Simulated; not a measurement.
## Single-point calculation, with input and output: SiC

SiC (4 atoms in the cell), computed with DFT, LDA, plane waves, PAW, no spin polarisation.

The structure derives from an entry of the Crystallography Open Database. Some settings of this run were made unusual or wrong on purpose. Figures and captions count atoms from 1; the log counts them from 0 in places.

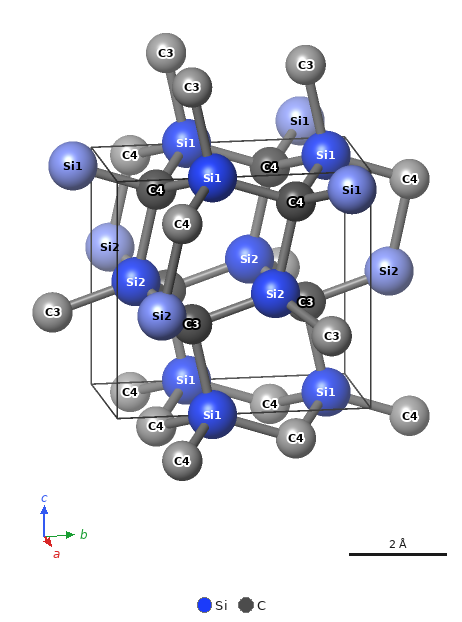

The structure as given in the input (ball-and-stick view of the cell 2 times as large as that of the calculation, set on its symmetry axes, seen slightly off an axis; neighbours outside the cell are drawn fainter; atoms are numbered from 1 in the order of the input).

**Input**
```yaml
crystal:
  lattice:
    - [3.0759982064, 0.0, 0.0]
    - [-1.5379991032, 2.6638925888, 0.0]
    - [0.0, 0.0, 5.048]
  atoms:
    - { symbol: Si, position: [0.3755647658, 0.7511295316, 0.0] }
    - { symbol: Si, position: [0.6244352342, 0.2488704684, 0.5] }
    - { symbol: C, position: [0.2950173708, 0.5900347417, 0.385] }
    - { symbol: C, position: [0.7049826292, 0.4099652583, 0.885] }
basis:
  ecutwfc: 420
kpoints:
  mp_grid: { grid: [12, 11, 7] }
hamiltonian:
  xc: lda
scf:
  occupations: { method: gaussian, width: 0.05 }
  max_iter: 75
output:
  forces: true
  eigenvalues: true
  stress: true
```

Run on 2 threads of Intel Xeon @ 2.50GHz (Skylake/Cascade Lake), 192 GiB of memory available, shared host.

Run as:
```bash
dft run input.yaml --threads 2 --pin off --max-ram 5120MiB --backend cpu --events-out ev --progress --plain --runs-dir out
```

**The program's output**
```
Warning: crystal.symmetry: narrowed to the stabiliser of the k-point mesh — unitary ops 4 → 2; excluded 2 operations that carry a point of the 12×11×7 mesh (shift [0, 0, 0]) off the mesh (the run samples exactly the mesh kpoints.mp_grid names, as under crystal.symmetry.detect: false, and its converged state has the mesh's symmetry, not the crystal's; ε∞, the Born charges and the force constants of a linear response (`dielectric:` by the response, `phonons.method: dfpt`) are averaged over those of the crystal's operations that the state keeps within a tolerance, where `mesh_tensors`, `unaveraged_element` or `gamma_mean_max_change_ev_ang2` stands beside them; a row that `dielectric.field_direction` solves alone is averaged likewise, with nothing beside; a Γ-centred mesh of equal divisions is mapped onto itself by every operation and keeps the whole group, as does a half-shifted one under kpoints.further_shifts: images)
Engine: dft, x86_64-unknown-linux-gnu
Pseudopotentials: kind: paw
Pseudopotential: Si, paw, valence charge 4, recommended cutoff 420 eV (normal), Si.paw
Pseudopotential: C, paw, valence charge 4, recommended cutoff 420 eV (normal), C.paw
Functional definition: SPW92
  exchange = slater_x
  correlation = pw_c
Crystal: 4 atoms, lattice volume = 41.364 Å³
Basis set: ecut = 420 eV, 785 PW (Γ)
Bands: 12, of which v1, the nominal top of the filled ones, is band 8 counted from 1 (7 counted from 0)
Symmetry: 2 space group operations
k-points: 268 of 924 (time reversal used)
Non-local potential: Si, projectors of the file, l = 0: 2, l = 1: 2, l = 2: 2
Non-local potential: C, projectors of the file, l = 0: 2, l = 1: 2, l = 2: 1
PAW form: soft (Blöchl's): semilocal exchange-correlation on the pseudo side does not see the compensation charge
PAW frozen core: Si, regenerated for the run's functional, and the local potential with it (the file was generated under x = pbe(κ = 0.804, μ = 0.2195149727645171), c = pbe(β = 0.06672455060314922))
PAW frozen core: C, regenerated for the run's functional, and the local potential with it (the file was generated under x = pbe(κ = 0.804, μ = 0.2195149727645171), c = pbe(β = 0.06672455060314922))
PAW one-centre angular grid: Si, 110 points (default); XC on 64 Gauss nodes
PAW one-centre angular grid: C, 110 points (default); XC on 64 Gauss nodes
Initial density: superposition of atomic densities (neutral atoms: chi_scale 0, normalization atom), corrected by the library's trained network
Initial wavefunctions: pseudopotential atomic-orbital guess
Functional: x = slater, c = lda
SCF iter   1: F=—  HF=-1703.858019 eV  |F-HF|=—  |Δ(HF+E_count)|=         —  Δρ=7.82e-3  dr2=2.66e-2  ethr=1.77e-3  ⟨swp⟩=5.2  Hψ=21124  notcnv=0
preconditioner: auto → none  [insulator: Δε(μ)=1.535 eV  Ē_g=11.550 eV  σ=0.050 eV  W_gap=1.00  n_scr=2 (ndim 8)  ℏωp=23.1 eV  f_vac=0.000  D(μ)=0.00/eV (n_scr^D=0)  ε∞_Penn≈5.0]
SCF iter   2: F=—  HF=-1703.850827 eV  |F-HF|=—  |Δ(HF+E_count)|=   7.19e-3  Δρ=3.49e-3  dr2=2.59e-3  ethr=1.66e-4  ⟨swp⟩=2.9  Hψ=8282  notcnv=0
SCF iter   3: F=—  HF=-1703.850130 eV  |F-HF|=—  |Δ(HF+E_count)|=   6.97e-4  Δρ=1.43e-3  dr2=3.54e-4  ethr=1.62e-5  ⟨swp⟩=2.4  Hψ=5055  notcnv=0
SCF iter   4: F=—  HF=-1703.850045 eV  |F-HF|=—  |Δ(HF+E_count)|=   8.50e-5  Δρ=2.94e-4  dr2=1.53e-5  ethr=2.21e-6  ⟨swp⟩=1.0  Hψ=3216  notcnv=0
SCF iter   5: F=—  HF=-1703.850044 eV  |F-HF|=—  |Δ(HF+E_count)|=   8.47e-7  Δρ=2.74e-5  dr2=1.35e-7  ethr=9.59e-8  ⟨swp⟩=2.0  Hψ=5323  notcnv=0
SCF iter   6: F=-1703.850044 eV  HF=-1703.850044 eV  |F-HF|=7.06e-10  |Δ(HF+E_count)|=   1.57e-8  Δρ=3.18e-6  dr2=2.30e-9  ethr=6.25e-10  ⟨swp⟩=4.5  Hψ=12361  notcnv=0
SCF 1 converged in 6 iterations: F = -1703.850044 eV  dr2 = 2.30e-9
  greatest PAW one-centre occupation: 0.639 electrons in one spin orbital (limit 2), on the C atom at site 3 (counted from 0), in its partial waves of l = 0
SCF converged after 6 iterations
Free energy (F): -1703.850044 eV
Harris-Foulkes:  -1703.850044 eV  (|F-HF|=7.06e-10)
Internal energy: -1703.850044 eV  (E = F + TS)
E sigma→0 (E₀):  -1703.850044 eV
Fermi energy:    10.629500 eV
--- Per-component energies (eV) ---
  E_band       = 54.939128
  E_kinetic    = 270.613460
  E_local      = -209.882948  (includes V_loc(G=0)·N_el)
  E_nonlocal   = 107.731418
  E_hartree    = 62.864965
  E_xc         = -209.212924
  E_vxc        = -218.478795  (∫ρ·V_xc dr)
  E_paw        = -1155.773779  (= ΣΔE_a)
  E_vpaw       = -20.773578  (= ΣTr[D̂ρ^β])
  E_aug_tail   = 0.000030  (compensation charges beyond the density's cutoff)
  E_ewald      = -570.484591
  E_core_change = 0.294326  (= ΣΔE_core)
  E_smearing   = -0.000000  (= −TS)
  E_closure    = -0.000000  (closes the sum)
  Σ components = -1703.850044   (vs F -1703.850044, Δ=0.00e0)
--- Forces (eV/Å), atoms counted from 1 ---
  atom   1  Si     0.00000901    -1.65008297     0.74596761
  atom   2  Si    -0.00000901     1.65008297     0.74596761
  atom   3  C      0.00004970     0.59884225    -0.74597198
  atom   4  C     -0.00004970    -0.59884225    -0.74597198
  max |Σ_I F_I| component: 8.74e-6 eV/Å
--- Stress (GPa, compression-positive) ---
       -0.223330      -0.000244       0.000000
       -0.000244      -8.827799       0.000000
        0.000000       0.000000      -5.356078
  P = ⅓ Tr σ = -4.8024 GPa (-48.024 kbar)
--- Band table (eV; the first three rows and the last of 268) ---
  k-point 0: bands = ["-6.0758", "-2.5478", "0.9300", "8.0654", "8.1120", "8.6799", "9.6551", "9.8249", "14.2095", "15.0209", "15.2285", "16.4647"]
  k-point 1: bands = ["-5.9762", "-2.9530", "1.5010", "8.1149", "8.1285", "8.6604", "9.2375", "9.5546", "14.2853", "15.3232", "15.3270", "16.4401"]
  k-point 2: bands = ["-5.6795", "-3.7464", "2.7841", "7.6415", "8.3126", "8.3850", "8.6024", "9.2897", "14.5065", "15.5339", "15.6174", "16.5228"]
  k-point 267: bands = ["-2.0319", "-1.6563", "1.0490", "1.3963", "6.2795", "6.5439", "7.4454", "7.9103", "12.3628", "12.6235", "14.4977", "14.6649"]
```

**What the run reported**

```csv
quantity,value
outcome,converged
space group (tolerance 0.01 Å),Cmc2₁ (36)
electrons treated,16
free energy,−1703.8500 eV
Fermi energy,10.630 eV
gap on the k-point mesh,1.61 eV
pressure,−4.80 GPa
largest force (length of the vector),1.811 eV/Å
wall time,11 s (CPU time 20 s)
peak memory,0.48 GiB
```

**Notes**

The input was spoiled on purpose: a mesh that breaks the symmetry (`kpoints.mp_grid.grid`). It hardly changed the energy here: the run converged to that of the sound run within 1 meV per atom. Warnings of the run: the k-point mesh lowers the symmetry that the run can use.
